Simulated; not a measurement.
# A series of single points on CuPd

System: CuPd (Cmmm, 2 atoms in the cell).
Method: Kohn-Sham DFT of a periodic cell, PBEsol, built-in PAW, no spin polarisation.

The 5 runs differ only in the geometry, by an even scaling of the cell at fixed fractional positions. The structure derives from a Materials Project entry.

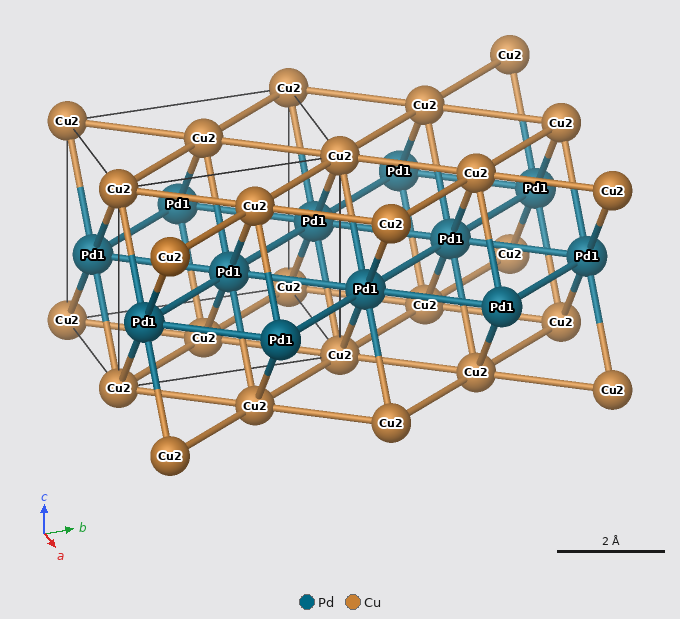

Figure 1. The structure of run 3 (ball-and-stick view of the cell 2 times as large as that of the calculation, set on its symmetry axes, repeated 2 × 2 × 1, seen at an oblique angle; atoms are numbered from 1 in the order of the input).

**Input of run 3**
```yaml
crystal:
  lattice:
    - [1.5071432905, -2.1822247906, 0.0]
    - [1.5071432905, 2.1822247906, 0.0]
    - [0.0, 0.0, 4.1598907772]
  atoms:
    - { symbol: Pd, position: [0.5, 0.5, 0.5] }
    - { symbol: Cu, position: [0.0, 0.0, 0.0] }
hamiltonian:
  xc: pbesol
  pseudopotentials: { kind: paw }
kpoints:
  mp_grid: { grid: [11, 11, 7] }
scf:
  occupations: { method: fermi_dirac, width: 0.05 }
output:
  forces: true
  stress: true
  eigenvalues: true
```

Command:
```bash
dft run input.yaml --threads 2 --pin off --max-ram 5632MiB --backend cpu --events-out ev --progress --plain --runs-dir out
```

Lattice vectors (Å) and fractional positions of run 3:
```
   1.507143   -2.182225    0.000000
   1.507143    2.182225    0.000000
   0.000000    0.000000    4.159891
Pd  0.500000  0.500000  0.500000
Cu  0.000000  0.000000  0.000000
```

Run 4 differs from it as follows:
```diff
-    - [1.5071432905, -2.1822247906, 0.0]
-    - [1.5071432905, 2.1822247906, 0.0]
-    - [0.0, 0.0, 4.1598907772]
+    - [1.527375816, -2.2115198942, 0.0]
+    - [1.527375816, 2.2115198942, 0.0]
+    - [0.0, 0.0, 4.215734901]
```

**Results, with one run withheld**

| run | volume per atom (Å³) | free energy per atom, from the lowest run given (meV) | pressure (GPa) |
| --- | --- | --- | --- |
| 1 | 13.123 | 0.00 | 1.44 |
| 2 | 13.402 | 0.81 | −2.29 |
| 3 | 13.682 | 7.71 | −5.56 |
| 4 | 14.240 | ? | ? |
| 5 | 14.519 | 57.89 | −13.13 |

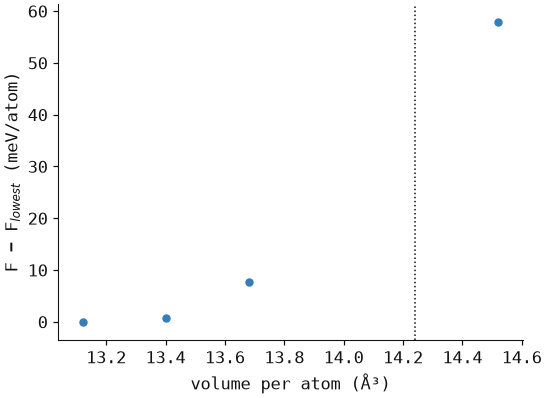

Figure 2. Free energy per atom of the runs given; the dotted line marks run 4.

Estimate the energy of run 4 from the others.

A quadratic polynomial in V^(−2/3) (the Birch–Murnaghan form), fitted to the 4 runs given, misses them by at most 0.05 meV per atom. With x = V^(−2/3) − 0.17495 Å⁻², it reads F = 7.1239 − 3879.6 x + 4.986e+05 x² (meV per atom). At run 4 it gives 36.69 meV per atom, and the run itself gives 36.87. The slope of the fit gives a pressure −dF/dV of −10.98 GPa there, and the run prints −10.94 GPa. The fit has its minimum at 13.222 Å³ per atom, where V d²F/dV² gives 172 GPa. Cell shape and fractional positions are held, so this is the stiffness under even scaling; the relaxed bulk modulus wasn't computed.

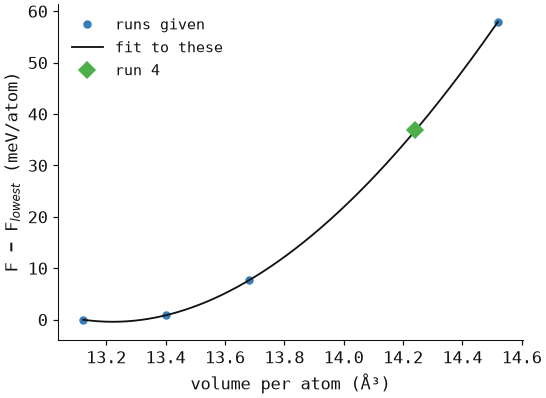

Figure 3. The fit and the withheld run.

**Output, shortened to warnings, some set-up lines, iterations and results (run 4)**
```
Basis set: ecut = 420 eV, 577 PW (Γ), exchange–correlation on 36×36×60 points (8 copies of the dense FFT grid, shifted against one another)
Symmetry: 8 space group operations
k-points: 144 of 847
Initial density: superposition of atomic densities (neutral atoms: chi_scale 0, normalization atom), corrected by the library's trained network
[...]
SCF iter   1: F=—  HF=-13495.386123 eV  |F-HF|=—  |Δ(HF+E_count)|=         —  Δρ=1.36e-2  dr2=4.13e-2  ethr=1.77e-3  ⟨swp⟩=5.8  Hψ=13505  notcnv=0
SCF iter   2: F=—  HF=-13495.379767 eV  |F-HF|=—  |Δ(HF+E_count)|=   6.36e-3  Δρ=6.52e-3  dr2=1.79e-2  ethr=1.12e-4  ⟨swp⟩=2.6  Hψ=6533  notcnv=0  defer=29
SCF iter   3: F=—  HF=-13495.376998 eV  |F-HF|=—  |Δ(HF+E_count)|=   2.77e-3  Δρ=1.21e-3  dr2=5.69e-4  ethr=4.84e-5  ⟨swp⟩=2.1  Hψ=3932  notcnv=0  defer=29
SCF iter   4: F=—  HF=-13495.376900 eV  |F-HF|=—  |Δ(HF+E_count)|=   9.76e-5  Δρ=6.45e-4  dr2=1.43e-4  ethr=1.54e-6  ⟨swp⟩=1.9  Hψ=4222  notcnv=0  defer=29
SCF iter   5: F=—  HF=-13495.376881 eV  |F-HF|=—  |Δ(HF+E_count)|=   1.91e-5  Δρ=8.38e-5  dr2=2.15e-6  ethr=3.86e-7  ⟨swp⟩=1.3  Hψ=3503  notcnv=0  defer=29
SCF iter   6: F=—  HF=-13495.376891 eV  |F-HF|=—  |Δ(HF+E_count)|=   9.29e-6  Δρ=1.58e-5  dr2=2.11e-8  ethr=2.70e-10  ⟨swp⟩=4.0  Hψ=14095  notcnv=0
SCF iter   7: F=-13495.376891 eV  HF=-13495.376891 eV  |F-HF|=5.07e-10  |Δ(HF+E_count)|=   2.78e-8  Δρ=2.22e-6  dr2=6.72e-10  ethr=5.71e-11  ⟨swp⟩=1.7  Hψ=10120  notcnv=0
SCF 1 converged in 7 iterations: F = -13495.376891 eV  dr2 = 6.72e-10
SCF converged after 7 iterations
Free energy (F): -13495.376891 eV
Harris-Foulkes:  -13495.376891 eV  (|F-HF|=5.07e-10)
Internal energy: -13495.366576 eV  (E = F + TS)
E sigma→0 (E₀):  -13495.371733 eV
Entropy (-TS):   -0.010314 eV (-5.157 meV/atom)
Fermi energy:    16.474515 eV
--- Per-component energies (eV) ---
  E_band       = -539.832352
  E_kinetic    = 812.367606
  E_local      = -6102.473486  (includes V_loc(G=0)·N_el)
  E_nonlocal   = 614.811603
  E_hartree    = 2622.936804
  E_xc         = -255.195508
  E_vxc        = -324.542534  (∫ρ·V_xc dr)
  E_paw        = -5314.872734  (= ΣΔE_a)
  E_vpaw       = -785.870760  (= ΣTr[D̂ρ^β])
  E_aug_tail   = 0.000454  (compensation charges beyond the density's cutoff)
  E_ewald      = -5873.450041
  E_core_change = 0.508726  (= ΣΔE_core)
  E_smearing   = -0.010314  (= −TS)
  E_closure    = 0.000000  (closes the sum)
  Σ components = -13495.376891   (vs F -13495.376891, Δ=0.00e0)
--- Forces (eV/Å), atoms counted from 1 ---
  atom   1  Pd     0.00000000     0.00000000     0.00000000
  atom   2  Cu     0.00000000    -0.00000000     0.00000000
  max |Σ_I F_I| component: 1.28e-29 eV/Å
--- Stress (GPa, compression-positive) ---
      -10.890917       0.000000       0.000000
        0.000000     -11.251040       0.000000
        0.000000       0.000000     -10.668826
  P = ⅓ Tr σ = -10.9369 GPa (-109.369 kbar)
```
